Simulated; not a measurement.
## Electronic structure of Si16BC16 (cell charge +1, with a compensating background) (cell with a defect) in real space

```cif
data_structure
_symmetry_space_group_name_H-M 'P 1'
_symmetry_Int_Tables_number 1
_cell_length_a 7.5859
_cell_length_b 7.5859
_cell_length_c 7.5859
_cell_angle_alpha 109.471
_cell_angle_beta 109.471
_cell_angle_gamma 109.471
_cell_volume 336.05
loop_
_atom_site_label
_atom_site_type_symbol
_atom_site_fract_x
_atom_site_fract_y
_atom_site_fract_z
_atom_site_occupancy
Si1 Si 0.24979 0.74986 0.24968 1
Si2 Si 0.99986 0.73657 0.48641 1
Si3 Si 0.49993 0.50002 0.24978 1
Si4 Si 0.24985 0.49991 0.49970 1
Si5 Si 0.99980 0.49980 0.74967 1
Si6 Si 0.73664 0.73671 0.74977 1
Si7 Si 0.49984 0.74992 0.99969 1
Si8 Si 0.99986 0.99992 0.24970 1
Si9 Si 0.74980 0.24988 0.24968 1
Si10 Si 0.49984 0.24994 0.49970 1
Si11 Si 0.26320 0.26326 0.74975 1
Si12 Si 0.99983 0.26314 0.01300 1
Si13 Si 0.74985 0.49991 0.99969 1
Si14 Si 0.73647 0.99992 0.48637 1
Si15 Si 0.49975 0.99989 0.74970 1
Si16 Si 0.26309 0.99990 0.01300 1
C1 C 0.25448 0.50432 0.25412 1
C2 C 0.99984 0.49545 0.49994 1
C3 C 0.50425 0.25457 0.25412 1
C4 C 0.24962 0.24970 0.49512 1
C5 C 0.99982 0.23171 0.74969 1
C6 C 0.75007 0.49548 0.74971 1
C7 C 0.50427 0.50433 0.00436 1
C8 C 0.99983 0.75012 0.24532 1
C9 C 0.75005 0.99991 0.24529 1
C10 C 0.49535 0.99991 0.49995 1
C11 C 0.23165 0.99990 0.74971 1
C12 C 0.99984 0.99991 0.98159 1
C13 C 0.74514 0.24966 0.99944 1
C14 C 0.76800 0.76808 0.51786 1
C15 C 0.49540 0.75015 0.74970 1
C16 C 0.24957 0.74520 0.99944 1
B1 B 0.99984 0.99996 0.74943 1
```

These are results of DFT PBE, scalar-relativistic, plane waves, PAW, not measurements.

In a PAW calculation such maps are meaningful between the atoms, not at the nuclei.

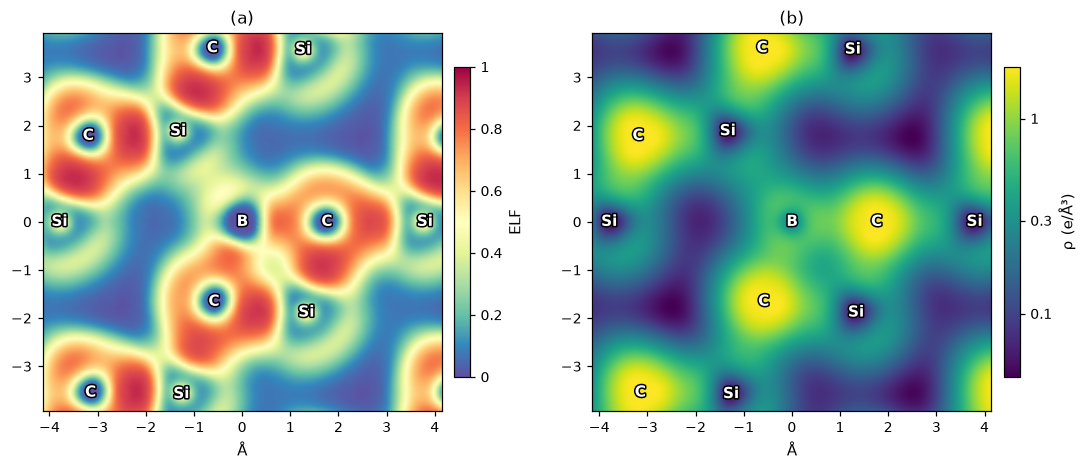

Figure 1. (a) ELF; (b) valence charge density (pseudo) on the (101̄) plane of the calculation cell.

Read the bonding off the picture.

- The section cuts through Si, C and B sites.
- B–C (1.76 Å): ρ is about 0.88 e/Å³ halfway; the ELF peaks at about 0.80 between the atoms.
- Si–C (1.88 Å): ρ is about 0.88 e/Å³ halfway; the ELF peaks at about 0.95 between the atoms: localised, covalent bonding.
- Si–C (1.93 Å): the density is about 0.8 e/Å³ at the midpoint; the ELF peaks at about 0.90 between the atoms.
- Si–C (2.03 Å): ρ at the midpoint is about 0.64 e/Å³; the ELF peaks at about 0.85 between the atoms.
- Between the atoms the lowest density in this plane is 0.05 e/Å³.

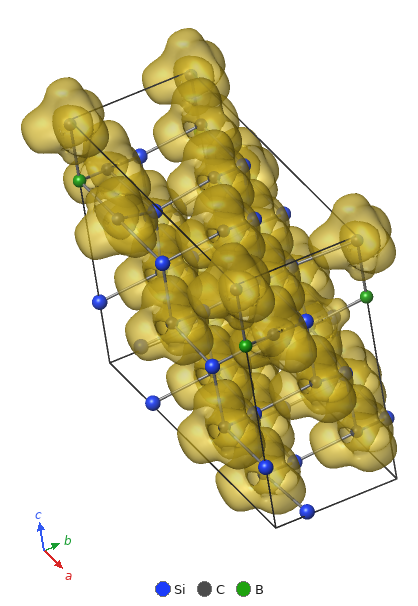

Figure 2. Isosurface of the ELF at 0.7 (yellow), seen slightly off an axis. Core shells and regions of very low density are left out. Sticks mark near contacts.

Identify the bonds, lone pairs and shells in this picture.

At this value the surface marks out 16 regions on C in which the atom's valence shell and bonds are merged, counted in one cell of 33 atoms. Any copies at cell faces, edges or corners count once. Along the contacts the grid gives the following. Si–C (1.87 Å): the ELF peaks at about 0.90 between the atoms (localised, covalent bonding).

Metal or insulator at this level of theory?

It is gapped, with a Kohn–Sham gap of 0.54 eV at the computed k-points, an upper bound to the gap of this method.

Time and hardware: the PBE relaxation behind this (33 atoms in its input) took 48 s (wall time) on 4 threads of Arm Neoverse V1, with a peak memory of 0.91 GiB. The command was `dft run input.yaml --threads 4 --pin off --max-ram 10240MiB --backend cpu --events-out ev --progress --plain --runs-dir out`. The host was shared with other jobs. The program was a development build.
